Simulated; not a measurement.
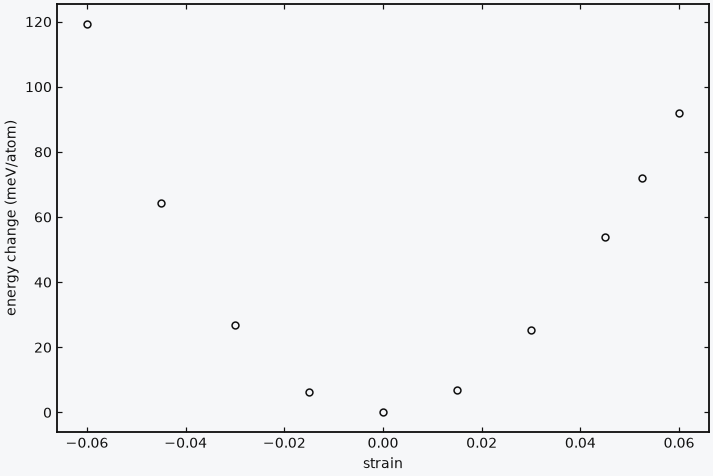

The figure shows the energy change against strain.

Computed with an electronic-structure code: homogeneous strain of a crystal along one Voigt pattern with engineering shear, fractional coordinates fixed, by plane-wave density functional theory with PAW datasets, free energies less that of the undisturbed cell, pressure positive in compression; scalar-relativistic. Level: PBEsol, no spin polarisation.

Question: For which of these solids was it computed?
A. Al, Fm-3m (No. 225), 16.6 Å³/atom, strain pattern [0, 1, 0, 0, 0, 0]
B. Ta, Fm-3m (No. 225), 18.8 Å³/atom, strain pattern [1, 1, 0, 0, 0, 0]
C. Ru, P6_3/mmc (No. 194), 13.3 Å³/atom, strain pattern [0, 0, 1, 0, 0, 0]

Answer: C, Ru: energy change from 0 meV/atom to 119 meV/atom. The others give: Ta, energy change from −10 meV/atom to 458 meV/atom; Al, energy change from −2.22 meV/atom to 5.77 meV/atom.

For Al, limits of the calculation: reference crystal is not relaxed.

For Ta, limits of the calculation: reference crystal is not relaxed.

Run times: 30 of the runs behind this (PBEsol single point) needed 2.6 to 21 s of wall time each (median 7.3 s), on 1 to 2 threads of various AMD EPYC and Arm Neoverse processors. The hosts were shared with other jobs. The program was a development build.
